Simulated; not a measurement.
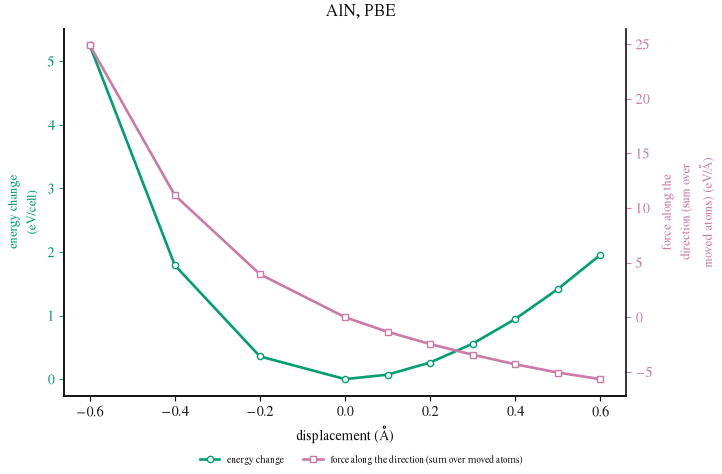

**Figure.** Energy change and force along the direction (sum over moved atoms) against displacement for AlN, space group P6_3mc (No. 186).

The energy rises on both sides of the starting structure, which is therefore the lowest of these points. The energy change is 5.25 eV/cell at displacement −0.6 Å and 1.95 eV/cell at 0.6 Å; the lowest computed point is at displacement 0.0 Å (0.00 eV/cell). The force along the direction (sum over moved atoms) falls from 24.9 eV/Å at displacement −0.6 Å to −5.7 eV/Å at 0.6 Å, and changes sign near 0.0 Å. The harmonic force constant k (E = k x²/2 near the start) is 14.9 eV/Å².

Method: one atom of a crystal moved along a line, all else fixed, by plane-wave density functional theory with PAW datasets, free energies less that of the undisturbed cell; scalar-relativistic. Level: PBE, no spin polarisation.

```tsv
setting	value
wave cutoff	420 eV
k mesh	12×12×6
occupations	Gaussian
smearing width	0.05 eV
k shift	(0, 0, 0) (mesh steps)
start	relaxed
moved atom	3
direction	(0.7071, 0.7071, 0) (Cartesian unit vector)
```

Structure:
```
CELL_PARAMETERS angstrom
3.13024 0.00000 0.00000
-1.56512 2.71087 0.00000
0.00000 0.00000 5.01798
ATOMIC_POSITIONS crystal
Al 0.33333 0.66667 0.00173
Al 0.66667 0.33333 0.50173
N 0.33333 0.66667 0.38327
N 0.66667 0.33333 0.88327
```

Cost: 10 of the runs behind this (PBE single point; inputs of 4 atoms) needed 5.7 to 29 s of wall time each (median 21 s), on one thread of Arm Neoverse V1. Launch command: `dft run input.yaml --threads 1 --pin off --max-ram 2560MiB --backend cpu --events-out ev --progress --plain --runs-dir out`. The hosts were shared with other jobs. The program was a development build.
